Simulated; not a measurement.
## Energy of Fe along a strain of the cell

System: Fe (P-1, 2 atoms in the cell).
Method: DFT, PBEsol, all-electron PAW with datasets made for the crystal, scalar-relativistic, no spin polarisation.

The 6 runs differ only in the geometry, by a strain of the cell at fixed fractional positions. Against run 4, the strain is εxx = −0.01 η, εxy = η, εxz = η, εyy = −0.01 η, εyz = η and εzz = −0.01 η. The structure derives from a Materials Project entry.

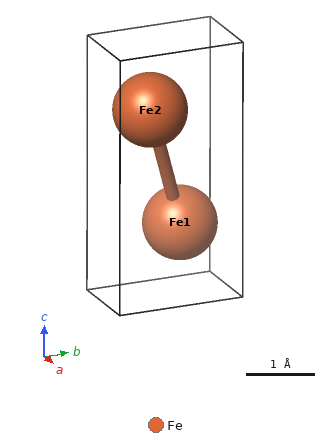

Figure 1. The structure of run 4 (ball-and-stick view of the cell of the calculation, seen slightly off an axis; atoms are numbered from 1 in the order of the input).

## Input of run 4
```yaml
crystal:
  lattice:
    - [2.4341575853, 0.0121707879, 0.0121707879]
    - [-1.2065385811, 2.1019569117, 0.0044548176]
    - [0.0192096723, 0.0192096723, 3.84193447]
  atoms:
    - { symbol: Fe, position: [0.3333333333, 0.6666666667, 0.25] }
    - { symbol: Fe, position: [0.6666666667, 0.3333333333, 0.75] }
kpoints:
  mp_grid: { grid: [17, 17, 10] }
scf:
  occupations: { method: fermi_dirac, width: 0.08 }
hamiltonian:
  xc: pbesol
  pseudopotentials: { kind: all_electron, datasets: crystal }
output:
  forces: true
  stress: true
  eigenvalues: true
  efg: { contact_densities: true }
```

Command:
```bash
dft run input.yaml --threads 1 --pin off --max-ram 3072MiB --backend cpu --events-out ev --progress --plain --runs-dir out
```

Lattice vectors (Å) and fractional positions of run 4:
```
   2.434158    0.012171    0.012171
  -1.206539    2.101957    0.004455
   0.019210    0.019210    3.841934
Fe  0.333333  0.666667  0.250000
Fe  0.666667  0.333333  0.750000
```

Run 2 differs from it as follows:
```diff
-    - [2.4341575853, 0.0121707879, 0.0121707879]
-    - [-1.2065385811, 2.1019569117, 0.0044548176]
-    - [0.0192096723, 0.0192096723, 3.84193447]
+    - [2.4341575853, -0.0243415759, -0.0243415759]
+    - [-1.2381592157, 2.1202130936, -0.0089096351]
+    - [-0.0384193447, -0.0384193447, 3.84193447]
```

## Results, with one run withheld

```csv
run,strain parameter η (%),"free energy per atom, from the lowest run given (meV)",pressure (GPa)
1,−1.9901,14.44,−0.50
2,−1.4926,?,?
3,−0.9951,0.02,−1.18
4,0.0000,0.00,−1.18
5,0.4975,5.20,−0.93
6,0.9951,13.81,−0.52
```

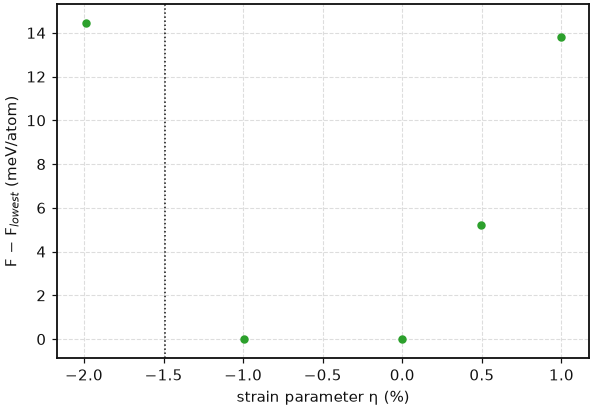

Figure 2. Free energy per atom of the runs given; the dotted line marks run 2.

Estimate the energy of run 2 from the others.

A cubic polynomial in the coordinate, fitted to the 5 runs given, misses them by at most 0.01 meV per atom. With x = η + 0.2985, it reads F = −1.4754 + 2.8228 x + 7.0722 x² − 0.093557 x³ (meV per atom). At run 2 it gives 5.40 meV per atom, and the run itself gives 5.44. The fit has its minimum at η = −0.4973 %.

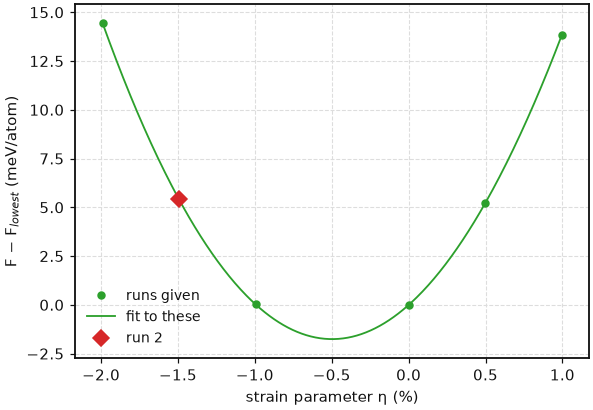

Figure 3. The fit and the withheld run.

## Output, shortened to warnings, some set-up lines, iterations and results (run 2)
```
Basis set: ecut = 380 eV, 313 PW (Γ), exchange–correlation on 32×32×50 points (8 copies of the dense FFT grid, shifted against one another)
Symmetry: 2 space group operations
k-points: 1446 of 2890
Initial density: superposition of atomic densities (neutral atoms: chi_scale 0, normalization atom)
[...]
SCF iter   1: F=—  HF=-69208.548680 eV  |F-HF|=—  |Δ(HF+E_count)|=         —  Δρ=3.10e-1  dr2=1.35e1  ethr=8.39e-2  ⟨swp⟩=2.0  Hψ=103101  notcnv=0
SCF iter   2: F=—  HF=-69205.511185 eV  |F-HF|=—  |Δ(HF+E_count)|=    3.04e0  Δρ=3.17e-2  dr2=1.41e-1  ethr=9.66e-4  ⟨swp⟩=3.2  Hψ=87969  notcnv=0  defer=126
SCF iter   3: F=—  HF=-69205.068946 eV  |F-HF|=—  |Δ(HF+E_count)|=   4.42e-1  Δρ=2.62e-2  dr2=1.08e-1  ethr=8.84e-4  ⟨swp⟩=3.0  Hψ=43075  notcnv=0  defer=37
SCF iter   4: F=—  HF=-69205.014392 eV  |F-HF|=—  |Δ(HF+E_count)|=   5.46e-2  Δρ=1.76e-2  dr2=4.00e-2  ethr=6.74e-4  ⟨swp⟩=2.6  Hψ=48139  notcnv=0  defer=39
SCF iter   5: F=—  HF=-69205.014615 eV  |F-HF|=—  |Δ(HF+E_count)|=   2.23e-4  Δρ=1.26e-3  dr2=2.08e-4  ethr=2.50e-4  ⟨swp⟩=2.6  Hψ=38617  notcnv=0  defer=1
SCF iter   6: F=—  HF=-69205.015977 eV  |F-HF|=—  |Δ(HF+E_count)|=   1.36e-3  Δρ=3.09e-4  dr2=1.22e-5  ethr=1.30e-6  ⟨swp⟩=3.0  Hψ=50103  notcnv=0  defer=5
SCF iter   7: F=—  HF=-69205.015978 eV  |F-HF|=—  |Δ(HF+E_count)|=   1.31e-6  Δρ=1.08e-4  dr2=1.65e-6  ethr=7.60e-8  ⟨swp⟩=2.9  Hψ=35104  notcnv=0
SCF iter   8: F=—  HF=-69205.015978 eV  |F-HF|=—  |Δ(HF+E_count)|=   4.25e-7  Δρ=3.16e-5  dr2=1.71e-7  ethr=1.03e-8  ⟨swp⟩=2.8  Hψ=35599  notcnv=0
SCF iter   9: F=-69205.015978 eV  HF=-69205.015978 eV  |F-HF|=4.48e-9  |Δ(HF+E_count)|=   5.49e-8  Δρ=4.39e-6  dr2=4.84e-9  ethr=1.07e-9  ⟨swp⟩=2.9  Hψ=37221  notcnv=0
SCF 1 converged in 9 iterations: F = -69205.015982 eV  dr2 = 4.84e-9
  Residual-converged pass: ⟨swp⟩=3.3  Hψ=42293  notcnv=0  max |occ|·‖R‖ = 5.3e-6 eV (tolerance 5.3e-6 eV)  dr2=5.62e-9  dr2_onsite=1.98e-9  max |Δocc| = 3.0e-10
SCF converged after 9 iterations
Free energy (F): -69205.015982 eV
Harris-Foulkes:  -69205.015982 eV  (|F-HF|=4.48e-9)
Internal energy: -69204.963080 eV  (E = F + TS)
E sigma→0 (E₀):  -69204.989531 eV
Entropy (-TS):   -0.052903 eV (-26.451 meV/atom)
Past the cutoff: the bands carry plane waves up to 1.75 times it, of which those up to 1.5 times it add -0.000390 eV an atom, each by itself; the spheres take 0.000148 eV an atom off the energy for waves past 1.75 times it
By the cutoff:   a pressure is off by up to 0.008 GPa (1.2 times the spheres' own share and the shells' term, over an atom's volume, and 0.004 GPa: a bound that held against runs at twice the plane waves)
Past the cutoffs: a stress includes 0.0035 GPa for waves and charges beyond them, in addition to the slope of what the spheres take
In the spheres:  the bands' charges fall short by 1.5e-7 e at most (sound up to 1e-3), those of shells solved beside the bands by 1.6e-7 e (sound up to 5e-4)
Fermi energy:    21.927551 eV
--- Per-component energies (eV) ---
  E_band       = 307.906328
  E_kinetic    = 240.183701
  E_local      = -2489.161503  (includes V_loc(G=0)·N_el)
  E_nonlocal   = 266.482672
  E_hartree    = 1350.887345
  E_xc         = -129.653963
  E_vxc        = -137.945906  (∫ρ·V_xc dr)
  E_paw        = -71274.279535  (= ΣΔE_a)
  E_vpaw       = -8068.842686  (= ΣTr[D̂ρ^β])
  E_ewald      = -4964.834751
  E_smearing   = -0.052903  (= −TS)
  E_closure    = 7795.412956  (closes the sum)
  Σ components = -69205.015982   (vs F -69205.015982, Δ=0.00e0)
  The terms above E_closure are by the made datasets' own strengths, without shells solved beside the bands.
--- Forces (eV/Å), atoms counted from 1 ---
  atom   1  Fe     0.06697276     0.00112838     0.00932976
  atom   2  Fe    -0.06697276    -0.00112838    -0.00932976
  max |Σ_I F_I| component: 0.00e0 eV/Å
--- Stress (GPa, compression-positive) ---
       -1.312375       4.184283       3.701784
        4.184283      -1.192226       3.702816
        3.701784       3.702816      -0.265198
  P = ⅓ Tr σ = -0.9233 GPa (-9.233 kbar)
  It holds what live shells' own plane waves past their cutoff add
--- PAW observables at the nuclei: V_zz in 10²¹ V/m², potentials from the cell's mean, atoms counted from 1 ---
  atom   1  Fe V_zz =    -0.594962   η = 0.2258   by run symmetry: allowed
            electrostatic potential = -3214.259887 V   contact ρ = 100420.740961 e/Å³
  atom   2  Fe V_zz =    -0.594962   η = 0.2258   by run symmetry: allowed
            electrostatic potential = -3214.259887 V   contact ρ = 100420.740961 e/Å³
[...]
```

The program warns: some printed levels are not accurate. The run has no spin polarisation, so a magnetic state may lie lower.

Time and hardware: 6 timed runs behind this (inputs of 2 atoms) took 94 s to 4 min of wall time each (median 3.4 min), on one thread of Intel Xeon Platinum 8488C (Sapphire Rapids). The hosts were shared with other jobs. The program was a development build.
